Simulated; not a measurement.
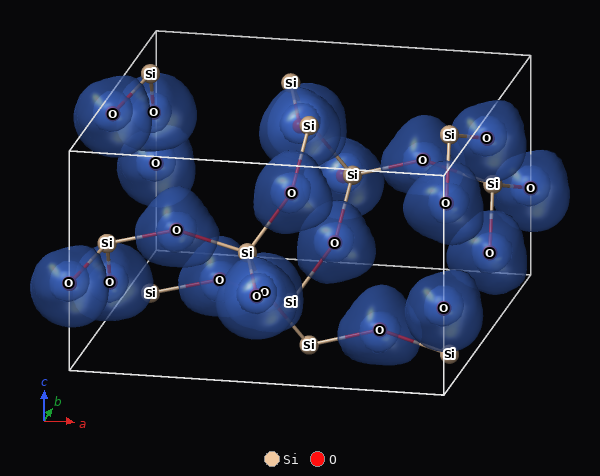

Figure. SiO2. Isosurface of the electron localisation function at 0.75 (blue), seen at an oblique angle. Only the valence region is drawn (cores and ρ < 0.01 e/Å³ removed). Sticks mark near contacts.

Space group Ama2; a cell that goes back to a database of computed crystals (as listed there, or changed since), not necessarily the ambient phase.

Computed with DFT LDA, scalar-relativistic, plane waves, PAW.

Identify the bonds, lone pairs and shells in this picture.

The surface consists of 16 regions on O in which the atom's valence shell and bonds are merged, counted in one cell of 24 atoms. Any copies at cell faces, edges or corners count once.

Values along some short contacts:
Si–O (1.61 Å): the ELF peaks at about 0.85 between the atoms: a short, strongly polar bond.

Timing: the LDA cell relaxation behind this (12 atoms in its input) took 20 s (wall time) on 4 threads of Intel Xeon Platinum 8259CL (Skylake/Cascade Lake), with a peak memory of 0.66 GiB. The host was shared, so the time is rough. The program was a development build.
